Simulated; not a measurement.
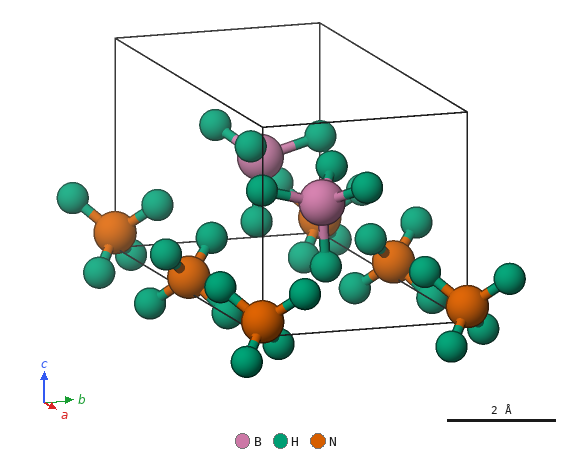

Shown here is a ball-and-stick view of the crystal, taken slightly off an axis. The lines enclose the conventional unit cell; boundary atoms appear with their images. Finite groups of bonded atoms are drawn whole.

BH8N, space group Pma2 (No. 28), a = 8.290 Å, b = 4.041 Å, c = 3.991 Å, α = 90.00°, β = 90.00°, γ = 90.00°. The structure was taken from a structure listed in the Materials Project. Earlier steps of the study, as a rule a relaxation of our own, may have changed the cell and positions, so they can lie some per cent off the listed ones. It went into a calculation with the program.

This one geometry was computed with an electronic-structure code (DFT, plane waves, PAW) at four levels of theory: HSE06, PBE0, PBE and r2SCAN.

Question: Which level gives the highest pressure at this volume, and what does that say about its equilibrium volume?

Answer: Highest: PBE (2.7 GPa), which points to the largest equilibrium volume. Lowest, with the smallest volume: HSE06 (0.7 GPa), PBE0 (0.7 GPa) and r2SCAN (0.3 GPa). Levels within 0.5 GPa of each other can't be told apart.

Question: How does the band gap change with the level of theory?

Answer: PBE: a gap of 5.65 eV, direct; r2SCAN: a gap of 6.14 eV, direct; HSE06: a gap of 6.96 eV, direct; PBE0: a gap of 7.71 eV, direct.

Question: Collect the results in a table.

Answer:
| level | cutoff (eV) | k-mesh of the run's cell | gap (eV) | pressure (GPa) |
| --- | --- | --- | --- | --- |
| HSE06 | 420 | 2×4×4 | 6.96 | 0.7 |
| PBE0 | 420 | 2×4×4 | 7.71 | 0.7 |
| PBE | 420 | 4×6×6 | 5.65 | 2.7 |
| r2SCAN | 500 | 4×6×6 | 6.14 | 0.3 |

Gaps are taken on the k-mesh, the band path or extra points of each run.

Wall time of the runs with 20 atoms in the input: r2SCAN single point, 3.5 s; PBE band structure, 4.9 s; HSE06 single point, 20 s; PBE0 single point, 38 s. They ran on one NVIDIA H100 GPU, with 2 threads of AMD EPYC 7R13 (Zen 3). Each time covers all that its run computed. The hosts were shared, and the program was a development build.
